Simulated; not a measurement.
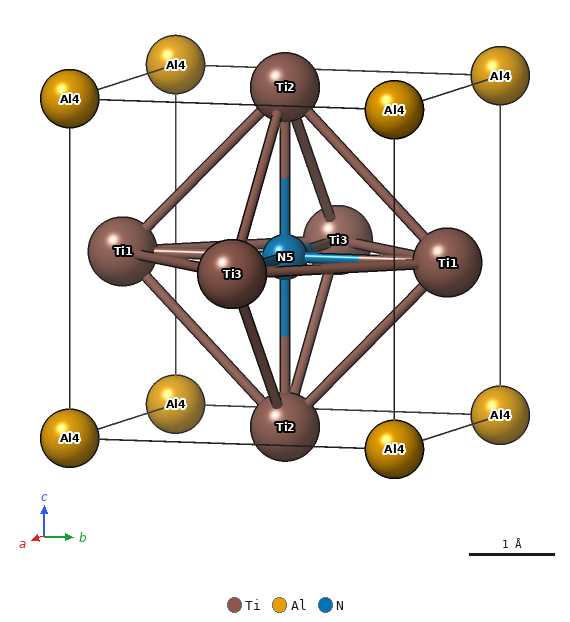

Figure 1. The structure as given in the input (ball-and-stick view of the cell of the calculation, seen slightly off an axis; atoms are numbered from 1 in the order of the input).

## What a change does: single-point calculation on Ti$_{3}$AlN

System: Ti$_{3}$AlN (Pm-3m, 5 atoms in the cell).
Method of run 1: DFT PBE, scalar-relativistic, plane waves, PAW, no spin polarisation.

The structure derives from a Materials Project entry. Text and figures count atoms from 1; the logs count them from 0 in places.

Input, run 1:
```yaml
crystal:
  lattice:
    - [4.0424281451, 0.0, 0.0]
    - [0.0, 4.0424281451, 0.0]
    - [0.0, 0.0, 4.0424281451]
  atoms:
    - { symbol: Ti, position: [0.5, 0.0, 0.5] }
    - { symbol: Ti, position: [0.5, 0.5, 0.0] }
    - { symbol: Ti, position: [0.0, 0.5, 0.5] }
    - { symbol: Al, position: [0.0, 0.0, 0.0] }
    - { symbol: "N", position: [0.5, 0.5, 0.5] }
basis:
  ecutwfc: 420
kpoints:
  mp_grid: { grid: [10, 10, 10] }
hamiltonian:
  xc: pbe
scf:
  occupations: { method: gaussian, width: 0.1 }
output:
  forces: true
  stress: true
  eigenvalues: true
  write_density: true
  write_potential: true
  elf: true
  volumetric_format: npy
```

Command:
```bash
dft run input.yaml --threads 1 --pin off --max-ram 2560MiB --backend cpu --events-out ev --progress --plain --runs-dir out
```

Hardware: 1 thread of Intel Xeon @ 2.50GHz (Skylake/Cascade Lake), 64 GiB of memory available, shared host.

Output, shortened to warnings, some set-up lines, iterations and results (run 1):
```
Basis set: ecut = 420 eV, 1309 PW (Γ), exchange–correlation on 60×60×60 points (8 copies of the dense FFT grid, shifted against one another)
Symmetry: 48 space group operations
k-points: 56 of 1000
Initial density: superposition of atomic densities (neutral atoms: chi_scale 0, normalization atom), corrected by the library's trained network
[...]
SCF iter   1: F=—  HF=-8425.123245 eV  |F-HF|=—  |Δ(HF+E_count)|=         —  Δρ=6.24e-3  dr2=1.96e-2  ethr=1.77e-3  ⟨swp⟩=4.8  Hψ=6388  notcnv=0
SCF iter   2: F=—  HF=-8425.117364 eV  |F-HF|=—  |Δ(HF+E_count)|=   5.88e-3  Δρ=2.52e-3  dr2=3.60e-3  ethr=4.45e-5  ⟨swp⟩=2.3  Hψ=2414  notcnv=0  defer=3
SCF iter   3: F=—  HF=-8425.116368 eV  |F-HF|=—  |Δ(HF+E_count)|=   9.96e-4  Δρ=7.30e-4  dr2=4.67e-4  ethr=8.19e-6  ⟨swp⟩=2.6  Hψ=2450  notcnv=0  defer=3
SCF iter   4: F=—  HF=-8425.116265 eV  |F-HF|=—  |Δ(HF+E_count)|=   1.03e-4  Δρ=2.26e-4  dr2=4.92e-5  ethr=1.06e-6  ⟨swp⟩=2.1  Hψ=1858  notcnv=0  defer=3
SCF iter   5: F=—  HF=-8425.116193 eV  |F-HF|=—  |Δ(HF+E_count)|=   7.20e-5  Δρ=4.45e-5  dr2=9.16e-7  ethr=1.12e-7  ⟨swp⟩=2.0  Hψ=1989  notcnv=0  defer=3
SCF iter   6: F=—  HF=-8425.116193 eV  |F-HF|=—  |Δ(HF+E_count)|=   8.67e-9  Δρ=1.43e-5  dr2=1.02e-7  ethr=2.27e-10  ⟨swp⟩=9.7  Hψ=9713  notcnv=0
SCF iter   7: F=-8425.116193 eV  HF=-8425.116193 eV  |F-HF|=7.39e-10  |Δ(HF+E_count)|=   2.48e-8  Δρ=3.21e-6  dr2=5.04e-9  ethr=2.27e-10  ⟨swp⟩=7.8  Hψ=8448  notcnv=0
SCF 1 converged in 7 iterations: F = -8425.116193 eV  dr2 = 5.04e-9
SCF converged after 7 iterations
Free energy (F): -8425.116193 eV
Harris-Foulkes:  -8425.116193 eV  (|F-HF|=7.39e-10)
Internal energy: -8425.097205 eV  (E = F + TS)
E sigma→0 (E₀):  -8425.106699 eV
Entropy (-TS):   -0.018988 eV (-3.798 meV/atom)
Fermi energy:    14.072158 eV
--- Per-component energies (eV) ---
  E_band       = -414.688925
  E_kinetic    = 984.670928
  E_local      = -3083.249451  (includes V_loc(G=0)·N_el)
  E_nonlocal   = 79.724127
  E_hartree    = 1309.926345
  E_xc         = -397.440794
  E_vxc        = -478.334094  (∫ρ·V_xc dr)
  E_paw        = -3738.972812  (= ΣΔE_a)
  E_vpaw       = -537.352013  (= ΣTr[D̂ρ^β])
  E_aug_tail   = 0.000440  (compensation charges beyond the density's cutoff)
  E_ewald      = -3579.755988
  E_smearing   = -0.018988  (= −TS)
  E_closure    = -0.000000  (closes the sum)
  Σ components = -8425.116193   (vs F -8425.116193, Δ=0.00e0)
--- Forces (eV/Å), atoms counted from 1 ---
  atom   1  Ti    -0.00000000    -0.00000000     0.00000000
  atom   2  Ti    -0.00000000    -0.00000000     0.00000000
  atom   3  Ti     0.00000000     0.00000000    -0.00000000
  atom   4  Al    -0.00000000     0.00000000     0.00000000
  atom   5  N      0.00000000    -0.00000000     0.00000000
  max |Σ_I F_I| component: 3.52e-29 eV/Å
--- Stress (GPa, compression-positive) ---
       11.381693       0.000000       0.000000
        0.000000      11.381693       0.000000
        0.000000       0.000000      11.381693
  P = ⅓ Tr σ = 11.3817 GPa (113.817 kbar)
```

For run 2 the input was changed thus:
```diff
+  ecutrho_ratio: 9
+  hubbard: { sites: [{ species: Ti, l: d, u_eff: 6.0 }], double_counting: amf }
-  write_density: true
-  write_potential: true
-  elf: true
-  volumetric_format: npy
```

Predict how the results change.

The total energies belong to different models, so their difference says nothing on which is more stable or more accurate. The pressure goes from 11.38 to 11.88 GPa. The SCF takes 9 iterations against 7. On the same kind of shared host run 2 took about 1.6 times as long. The two runs start from different initial densities, which also moves the count.

Output, shortened to warnings, some set-up lines, iterations and results (run 2):
```
Basis set: ecut = 420 eV, 1309 PW (Γ), exchange–correlation on 90×90×90 points (8 copies of the dense FFT grid, shifted against one another)
Symmetry: 48 space group operations
k-points: 56 of 1000
Initial density: superposition of atomic densities (chi_scale 0.1, normalization cell, long waves of neutral atoms under a Hubbard term (reshape's long-wave potential 0.01 eV rms, cloud 2.31 Å wide))
[...]
SCF iter   1: F=—  HF=-8425.369860 eV  |F-HF|=—  |Δ(HF+E_count)|=         —  Δρ=3.67e-2  dr2=1.04e0  ethr=2.35e-3  ⟨swp⟩=1.0  Hψ=8410  notcnv=0
SCF iter   2: F=—  HF=-8425.176990 eV  |F-HF|=—  |Δ(HF+E_count)|=   1.93e-1  Δρ=1.73e-2  dr2=1.34e-1  ethr=2.35e-3  ⟨swp⟩=2.2  Hψ=2366  notcnv=0
SCF iter   3: F=—  HF=-8425.183568 eV  |F-HF|=—  |Δ(HF+E_count)|=   6.58e-3  Δρ=8.39e-3  dr2=6.08e-2  ethr=3.04e-4  ⟨swp⟩=2.0  Hψ=2760  notcnv=0  defer=10
SCF iter   4: F=—  HF=-8425.179556 eV  |F-HF|=—  |Δ(HF+E_count)|=   4.01e-3  Δρ=3.20e-3  dr2=7.15e-3  ethr=1.38e-4  ⟨swp⟩=2.0  Hψ=2270  notcnv=0  defer=10
SCF iter   5: F=—  HF=-8425.182048 eV  |F-HF|=—  |Δ(HF+E_count)|=   2.49e-3  Δρ=1.07e-3  dr2=9.18e-4  ethr=1.63e-5  ⟨swp⟩=2.1  Hψ=2170  notcnv=0  defer=10
SCF iter   6: F=—  HF=-8425.182189 eV  |F-HF|=—  |Δ(HF+E_count)|=   1.41e-4  Δρ=4.26e-4  dr2=1.05e-4  ethr=2.09e-6  ⟨swp⟩=2.1  Hψ=2102  notcnv=0  defer=10
SCF iter   7: F=—  HF=-8425.182178 eV  |F-HF|=—  |Δ(HF+E_count)|=   1.15e-5  Δρ=1.20e-4  dr2=9.75e-6  ethr=2.39e-7  ⟨swp⟩=3.0  Hψ=3038  notcnv=0  defer=10
SCF iter   8: F=—  HF=-8425.182176 eV  |F-HF|=—  |Δ(HF+E_count)|=   1.86e-6  Δρ=1.76e-5  dr2=2.12e-7  ethr=2.22e-8  ⟨swp⟩=3.0  Hψ=2913  notcnv=0  defer=10
SCF iter   9: F=-8425.182176 eV  HF=-8425.182176 eV  |F-HF|=1.16e-8  |Δ(HF+E_count)|=   9.37e-8  Δρ=6.19e-6  dr2=1.45e-8  ethr=2.27e-10  ⟨swp⟩=5.9  Hψ=5809  notcnv=0
SCF 1 converged in 9 iterations: F = -8425.182176 eV  dr2 = 1.45e-8
SCF converged after 9 iterations
Free energy (F): -8425.182176 eV
Harris-Foulkes:  -8425.182176 eV  (|F-HF|=1.16e-8)
Internal energy: -8425.165850 eV  (E = F + TS)
E sigma→0 (E₀):  -8425.174013 eV
Entropy (-TS):   -0.016326 eV (-3.265 meV/atom)
Fermi energy:    13.962720 eV
--- Per-component energies (eV) ---
  E_band       = -414.466811
  E_kinetic    = 984.304095
  E_local      = -3083.204105  (includes V_loc(G=0)·N_el)
  E_nonlocal   = 79.668124
  E_hartree    = 1310.289766
  E_xc         = -397.438838
  E_vxc        = -478.329334  (∫ρ·V_xc dr)
  E_hubbard    = -0.169924  (on-site DFT+U / exact-exchange correction)
  E_vhub       = -0.339903  (the Hubbard potential's part of the band-sum identity)
  E_paw        = -3738.858966  (= ΣΔE_a)
  E_vpaw       = -537.146859  (= ΣTr[D̂ρ^β])
  E_aug_tail   = -0.000013  (compensation charges beyond the density's cutoff)
  E_ewald      = -3579.755988
  E_smearing   = -0.016326  (= −TS)
  E_closure    = -0.000000  (closes the sum)
  Σ components = -8425.182176   (vs F -8425.182176, Δ=0.00e0)
DFT+U double counting: amf (around mean field; hamiltonian.hubbard.double_counting)
--- Forces (eV/Å), atoms counted from 1 ---
  atom   1  Ti    -0.00000000    -0.00000000     0.00000000
  atom   2  Ti     0.00000000    -0.00000000     0.00000000
  atom   3  Ti     0.00000000     0.00000000     0.00000000
  atom   4  Al    -0.00000000     0.00000000     0.00000000
  atom   5  N      0.00000000     0.00000000     0.00000000
  max |Σ_I F_I| component: 5.54e-29 eV/Å
--- Stress (GPa, compression-positive) ---
       11.875960       0.000000       0.000000
       -0.000000      11.875960       0.000000
        0.000000       0.000000      11.875960
  P = ⅓ Tr σ = 11.8760 GPa (118.760 kbar)
Occupation matrices written to [file]
```

The two runs side by side:

| quantity | run 1 | run 2 |
| --- | --- | --- |
| outcome | converged | converged |
| free energy per atom (eV) | −1685.0232 | −1685.0364 |
| energy per atom, smearing taken to zero (eV) | −1685.0213 | −1685.0348 |
| gap on the mesh (eV) | 0.00 | 0.00 |
| pressure (GPa) | 11.38 | 11.88 |
| largest force (eV/Å) | 0.000 | 0.000 |
| SCF iterations | 7 | 9 |
| irreducible k-points | 56 | 56 |
| plane waves at Γ | 1309 | 1309 |
| wall time (shared host) | 9.2 s | 15 s |

For run 1: The cell is under a pressure of 11.4 GPa at this level, so it is not at its volume of zero pressure. For run 2: The cell is under a pressure of 11.9 GPa at this level, so it is not at its volume of zero pressure.
